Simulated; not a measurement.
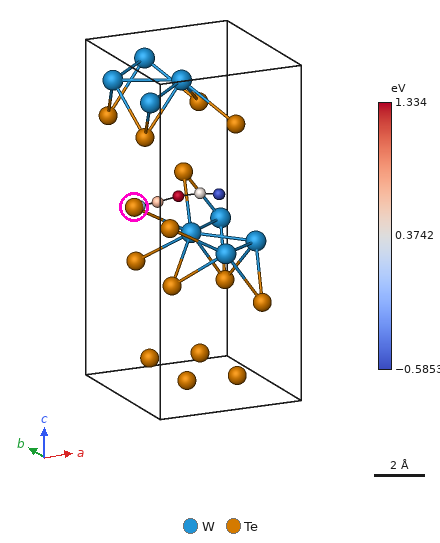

A search for the minimum-energy path of a defect cell of composition Te₁₅W₈ with a Te vacancy (23 atoms in the cell) by the nudged elastic band. Images are numbered from 0 (start) to 6 (end). The start is drawn whole; smaller spheres mark the moving atoms (Te) in the later images, joined by lines and coloured by the energy of the image relative to the start. Style: ball-and-stick. Shown: the simulation cell (origin moved), from a free direction. The moving atom is ringed, with any periodic copies. Bonds to atoms that aren't drawn are left out.

All numbers below come from an electronic-structure code, DFT, PAW plane waves, PBE. Set-up: plane-wave cutoff 420 eV; k-point mesh 2 × 2 × 1; Fermi-Dirac smearing 0.05 eV; 5 movable images; climbing image; force threshold 0.1 eV/Å; iteration limit 40.

**What moves, how far, and at what cost in energy?**

It is a vacancy jump: a nearby atom moves into the empty site and leaves its own site empty. A Te atom travels furthest, 3.46 Å from end to end, roughly along [2 −1 0], on a path that bends up to 0.28 Å away from the straight line. At the highest image its nearest neighbour (W) is 2.62 Å away, against 2.83 Å at the start, and the surrounding atoms stand up to 0.42 Å off the mean of their end positions. Forward barrier 1.33 eV, backward barrier 1.92 eV, with image 3 at the top; the reaction energy is −0.59 eV. The band converged in 13 iterations. The largest component of the band force went from 11 to 0.035 eV/Å. The climbing image converged on the top of the path. Its curvatures weren't checked. The force threshold of 0.1 eV/Å is loose, so the barrier is approximate.

Limits of the set-up: the k-point mesh may be coarse for a cell with partly filled bands; the periodic images lie only 6.3 Å apart, so the values are limited by the cell's size.

Timing: the run behind this (23 atoms in its input) took 12 min on 4 threads of Arm Neoverse V2, with a peak memory of 3.6 GiB. Launch command: `dft run input.yaml --threads 4 --pin off --max-ram 8192MiB --backend cpu --events-out ev --progress --plain --runs-dir out`. The host was shared, and the program was a development build.
